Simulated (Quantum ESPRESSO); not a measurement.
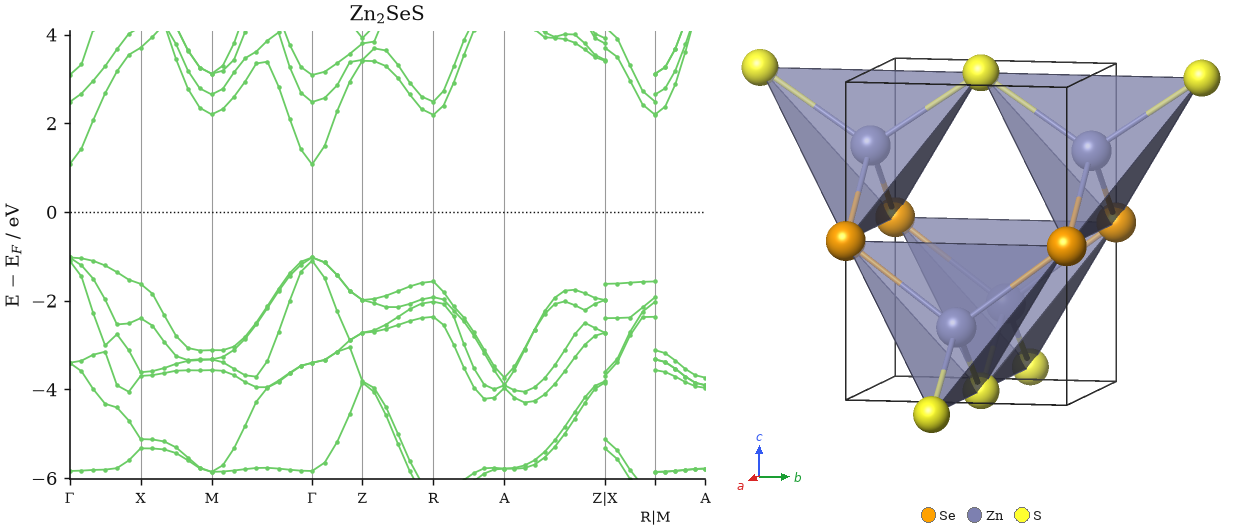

Band structure, beside the structure. Energies are counted from the Fermi level.

Calculation on Zn2SeS, space group P-4m2 (No. 115), 4 atoms in the cell; a = 3.909 Å, c = 5.522 Å (tetragonal axes).

Quantum ESPRESSO 7.5; r2SCAN, SG15 PBE 1.2, no spin polarisation, no spin-orbit coupling, 5×5×4 k mesh, 952 eV cutoff.

Q: What does the band structure say about the gap?

A: The bands leave a gap. The gap along this path is 2.10 eV and direct: both edges lie at Γ.

Q: What are the direct gaps at Z, M and Γ?

A: The direct gaps are 5.39 eV at Z, 5.31 eV at M and 2.10 eV at Γ.

The potentials were made for another functional. Spin-orbit coupling is left out, which matters for Se. LDA, GGA and most meta-GGA functionals understate gaps. The cell comes from a database of computed structures, and whether it is the stable form of this composition wasn't checked.

The r2SCAN band structure behind this (4 atoms in its input) took 4.8 min on 4 MPI ranks of Arm Neoverse V1. The host was shared with other jobs, which can slow a run.
